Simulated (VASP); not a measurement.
**MoTe2: a changed input and its effect**

System: MoTe2 (P6₃/mmc, 6 atoms in the cell).
Method of the first run: Kohn-Sham DFT of a periodic cell, PBE with D4, VASP PAW PBE potentials, recommended, no spin polarisation (VASP 6.6.1).

The structure derives from an entry of the Crystallography Open Database. 

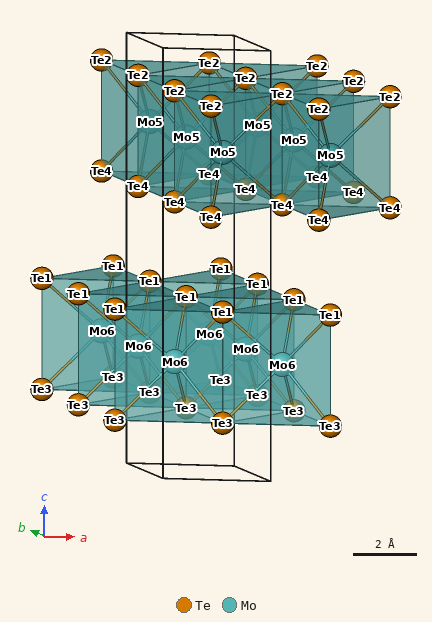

Figure 1. The structure as given in the input (polyhedral view of the cell of the calculation, repeated 2 × 3 × 1, seen slightly off an axis; polyhedra are completed across the faces of the cell; atoms are numbered from 1 in the order of the input).

### INCAR, the first run
```
PREC = Accurate
ENCUT = 600
EDIFF = 1E-6
ISMEAR = -1
SIGMA = 0.05
LREAL = False
LASPH = True
NELM = 100
ALGO = Normal
ISIF = 3
LWAVE = False
LCHARG = False
GGA = PE
IVDW = 13
IBRION = 2
NSW = 40
EDIFFG = -0.01
```

### KPOINTS, the first run
```
Automatic mesh
0
Gamma
  9 9 2
```

### POSCAR, the first run
```
Te2Mo
1.0
    3.5182000000      0.0000000000      0.0000000000
   -1.7591000000      3.0468505756      0.0000000000
    0.0000000000      0.0000000000     13.9736000000
Te Mo
4 2
Direct
    0.6666666667      0.3333333333      0.3790000000
    0.3333333333      0.6666666667      0.8790000000
    0.6666666667      0.3333333333      0.1210000000
    0.3333333333      0.6666666667      0.6210000000
    0.6666666667      0.3333333333      0.7500000000
    0.3333333333      0.6666666667      0.2500000000
```

Launched with:
```bash
cat potpaw_PBE.64/Te/POTCAR potpaw_PBE.64/Mo_sv/POTCAR > POTCAR
mpirun -np 1 vasp_std > vasp.out
```

Hardware: 1 thread of Intel Xeon (Sapphire Rapids), 256 GiB of memory available, shared host.

### OSZICAR and lines of OUTCAR (the first run)
```
N       E                     dE             d eps       ncg     rms          rms(c)
DAV:   1     0.451098949675E+03    0.45110E+03   -0.29155E+04  1688   0.168E+03
DAV:   2    -0.101386972078E+02   -0.46124E+03   -0.45253E+03  1827   0.373E+02
DAV:   3    -0.365373886775E+02   -0.26399E+02   -0.25824E+02  1911   0.741E+01
DAV:   4    -0.372255794159E+02   -0.68819E+00   -0.68561E+00  1845   0.116E+01
DAV:   5    -0.372449066575E+02   -0.19327E-01   -0.19319E-01  1960   0.203E+00    0.218E+01
DAV:   6    -0.364748179274E+02    0.77009E+00   -0.89922E+00  1705   0.147E+01    0.897E+00
DAV:   7    -0.364047984690E+02    0.70019E-01   -0.86504E+00  1684   0.118E+01    0.638E+00
[...]
DAV:   1    -0.359535244093E+02   -0.46791E-01   -0.10013E+00  1519   0.648E+00    0.140E+00
DAV:   2    -0.359385370290E+02    0.14987E-01   -0.34897E-01  1787   0.286E+00    0.114E+00
DAV:   3    -0.359249366115E+02    0.13600E-01   -0.72252E-02  1645   0.106E+00    0.258E-01
DAV:   4    -0.359243753885E+02    0.56122E-03   -0.79380E-03  1823   0.376E-01    0.223E-01
DAV:   5    -0.359240055087E+02    0.36988E-03   -0.17491E-03  1865   0.213E-01    0.248E-01
DAV:   6    -0.359240089357E+02   -0.34269E-05   -0.16412E-04  1843   0.556E-02    0.834E-02
DAV:   7    -0.359240047072E+02    0.42284E-05   -0.32369E-05  1951   0.265E-02    0.364E-02
DAV:   8    -0.359240057891E+02   -0.10818E-05   -0.30971E-06  1483   0.787E-03    0.184E-02
DAV:   9    -0.359240062553E+02   -0.46621E-06   -0.48371E-07   884   0.312E-03
   9 F= -.39365962E+02 E0= -.39365924E+02  d E =-.761408E-02
[... from OUTCAR:]
  energy without entropy =      -35.92393091  energy(sigma->0) =      -35.92396858
 E-fermi :   8.8882     XC(G=0): -10.6112     alpha+bet :-14.1204
  external pressure =       -0.23 kB  Pullay stress =        0.00 kB
  free  energy   TOTEN  =       -39.3659619528 eV
  energy  without entropy=      -39.3658866069  energy(sigma->0) =      -39.36592428
```

For the second run the input was changed thus:
```diff
+IVDW = 11
+NSW = 60
-IVDW = 13
-NSW = 40
-Automatic mesh
+k-points
```

How does the second run compare with the first run?

The total energies belong to different models, so their difference says nothing on which is more stable or more accurate. The gap on the mesh goes from 0.68 to 0.79 eV. The volume per atom goes from 24.30 to 25.06 Å³. The SCF takes 38 iterations over all geometry steps against 80. On the same kind of shared host the second run took about 0.53 times as long.

### OSZICAR and lines of OUTCAR (the second run)
```
N       E                     dE             d eps       ncg     rms          rms(c)
DAV:   1     0.451098949675E+03    0.45110E+03   -0.29155E+04  1688   0.168E+03
DAV:   2    -0.101386972078E+02   -0.46124E+03   -0.45253E+03  1827   0.373E+02
DAV:   3    -0.365373886775E+02   -0.26399E+02   -0.25824E+02  1911   0.741E+01
DAV:   4    -0.372255794159E+02   -0.68819E+00   -0.68561E+00  1845   0.116E+01
DAV:   5    -0.372449066575E+02   -0.19327E-01   -0.19319E-01  1960   0.203E+00    0.218E+01
DAV:   6    -0.364748179274E+02    0.77009E+00   -0.89922E+00  1705   0.147E+01    0.897E+00
DAV:   7    -0.364047984690E+02    0.70019E-01   -0.86504E+00  1684   0.118E+01    0.638E+00
[...]
   3 F= -.37983599E+02 E0= -.37983586E+02  d E =-.287152E-02
       N       E                     dE             d eps       ncg     rms          rms(c)
DAV:   1    -0.360005285963E+02    0.94780E-03   -0.58613E-02  1502   0.170E+00    0.337E-01
DAV:   2    -0.359991996649E+02    0.13289E-02   -0.61510E-03  1662   0.477E-01    0.105E-01
DAV:   3    -0.359989272696E+02    0.27240E-03   -0.21580E-03  1818   0.177E-01    0.124E-01
DAV:   4    -0.359988502580E+02    0.77012E-04   -0.32045E-04  1798   0.872E-02    0.366E-02
DAV:   5    -0.359988309705E+02    0.19288E-04   -0.14286E-04  1825   0.667E-02    0.360E-02
DAV:   6    -0.359988311249E+02   -0.15435E-06   -0.50059E-05  1861   0.321E-02    0.838E-03
DAV:   7    -0.359988304387E+02    0.68617E-06   -0.55106E-06  1499   0.134E-02
   4 F= -.37983864E+02 E0= -.37983852E+02  d E =-.265181E-03
[... from OUTCAR:]
  energy without entropy =      -35.99880522  energy(sigma->0) =      -35.99881783
 E-fermi :   8.4563     XC(G=0): -10.4269     alpha+bet :-13.6905
  external pressure =       -0.13 kB  Pullay stress =        0.00 kB
  free  energy   TOTEN  =       -37.9838643216 eV
  energy  without entropy=      -37.9838391035  energy(sigma->0) =      -37.98385171
```

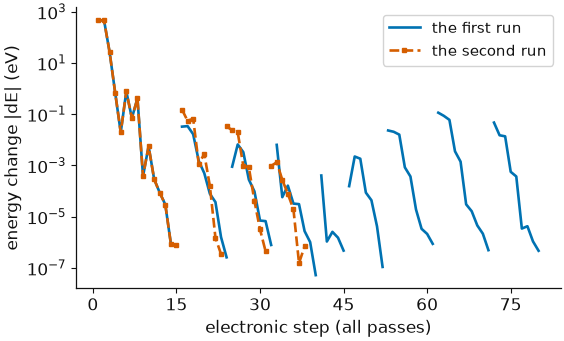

Figure 2. Convergence of the two runs: energy change |dE| against the electronic step. A break in a curve parts two SCF passes. The first run takes 80 steps in all, and the second run takes 38.

### The two runs side by side

| quantity | the first run | the second run |
| --- | --- | --- |
| outcome | converged | converged |
| free energy per atom (eV) | −6.5610 | −6.3306 |
| gap on the mesh (eV) | 0.68 | 0.79 |
| pressure (GPa) | −0.02 | −0.01 |
| volume per atom (Å³) | 24.30 | 25.06 |
| largest force (eV/Å) | 0.001 | 0.001 |
| SCF iterations | 80 | 38 |
| irreducible k-points | 24 | 24 |

Wall time of the runs with 6 atoms in the input: PBE+D3 cell relaxation, 5.2 min; PBE+D4 cell relaxation, 9.8 min. They ran on one MPI rank of Intel Xeon Platinum 8488C (Sapphire Rapids). Each time covers all that its run computed. The machines were shared with other jobs, which can slow a run.
